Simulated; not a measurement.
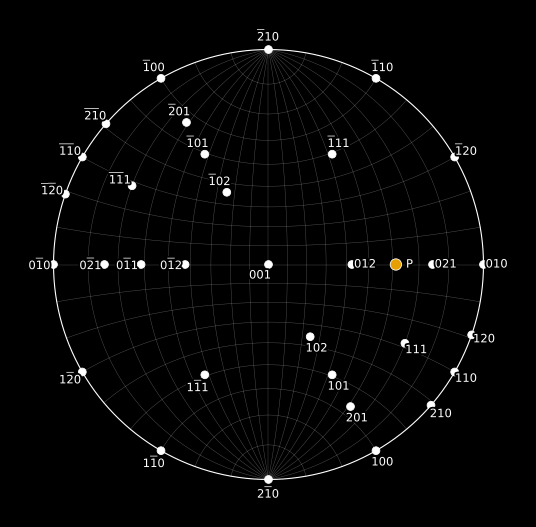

Stereographic projection of plane normals (upper hemisphere) centred on (0 0 1). Crystal: LuCuS₂, the end point of a relaxation at fixed volume with DFT PBE, scalar-relativistic, plane waves, PAW. Geometry calculated from the standardised cell; symmetry tolerance 0.002 Å.

a = 3.986 Å, b = 3.986 Å, c = 6.305 Å, α = 90.00°, β = 90.00°, γ = 120.00°.

Index the pole marked P.

Answer. P is (0 1 1), in four indices (0 1 −1 1), 61.3° from the centre.

What is the angle between the normals of (0 2 1) and (0 −1 0), and what are their d_hkl = 1/|g|?

Answer. 164.7°; d = 1.665 Å and 3.452 Å.

Run time: the PBE fixed-volume relaxation behind this (4 atoms in its input) took 93 s of wall time on 2 threads of Arm Neoverse N1, with a peak memory of 0.48 GiB. The host was shared with other jobs. The program was a development build.
